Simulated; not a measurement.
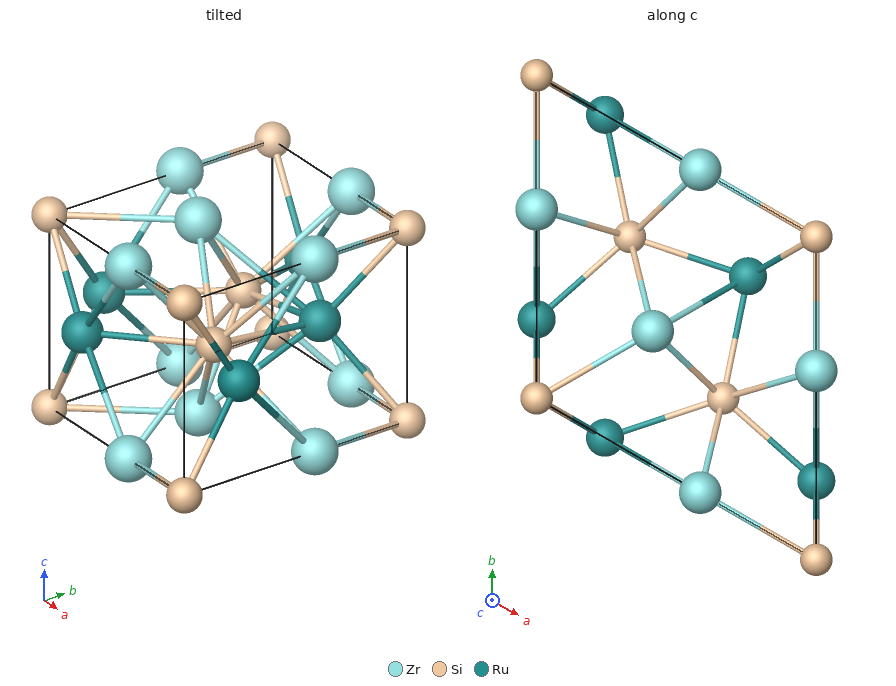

Ball-and-stick representation of a periodic structure, projected slightly off an axis and along the c axis. The edges of the conventional unit cell are marked.

Unit-cell dimensions: a = 6.687 Å, b = 6.687 Å, c = 3.691 Å, α = 90.00°, β = 90.00°, γ = 120.00°.

Treated as bonds: Ru–Si up to 3.25 Å, Ru–Zr up to 2.95 Å, Si–Zr up to 3.44 Å (cut-off distances).

What composition does the cell have?

Answer. ZrSiRu. The cell holds 3 Zr, 3 Si, 3 Ru, counting shared atoms by their share.

Which of the 230 space groups is it?

Answer. P-62m (No. 189), with Zr on 3f, Si on 1a, Si on 2d and Ru on 3g.

It goes back to a structure listed in the Materials Project. Earlier steps of the study may have refined or changed the cell and positions. A calculation with the program used it as input.

Run time: the PBE single point behind this (9 atoms in its input) took 9.4 s (wall time) on one thread of Arm Neoverse V1, with a peak memory of 0.39 GiB. The host was shared with other jobs. The program was a development build.
